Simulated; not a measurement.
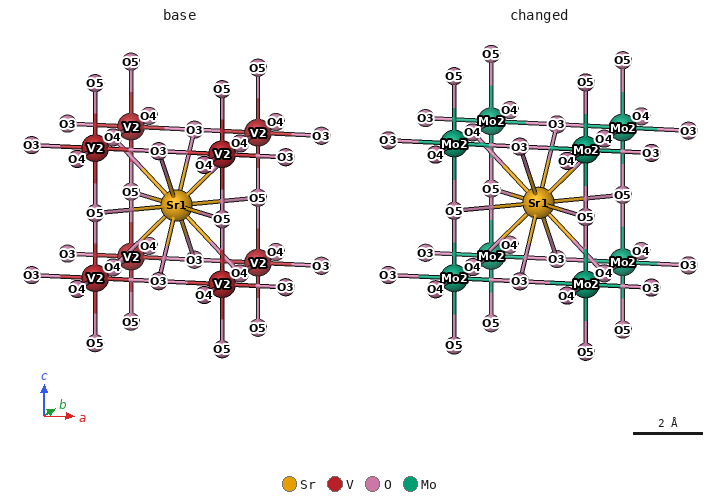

Left: a crystal of SrVO3 (set up in Pm-3m). Right: the same structure after one change, at the same scale. A ball-and-stick model of the cell of the calculation, seen slightly off an axis.

These are results of DFT PBE, scalar-relativistic, plane waves, PAW, not measurements. Settings: plane-wave cutoff 420 eV; k-point mesh 10 × 10 × 10; occupations gaussian; smearing width 0.1 eV; collinear spin.

What distinguishes the right structure from the left one?

Every vanadium atom is replaced by molybdenum, which gives SrMoO₃. Cell and atoms are relaxed again (to zero pressure within 0.1 GPa, forces under 0.01 eV/Å).

And its effect?

The volume per atom goes from 11.49 to 12.77 Å³. The volume changes by +11.1 %, with a = b = c 3.859 → 3.997 Å (+3.6 %). The space group stays Pm-3m (No. 221). The absolute magnetisation per cell goes from 0.36 to 0.00 μB (net moment 0.34 and 0.00 μB). It is metallic before and after.

Cost: of two of the runs behind this (PBE cell relaxation; inputs of 5 atoms), the shorter took 45 s of wall time and the longer 76 s, on one thread of Intel Xeon Platinum 8175M (Skylake/Cascade Lake). The hosts were shared with other jobs. The program was a development build.
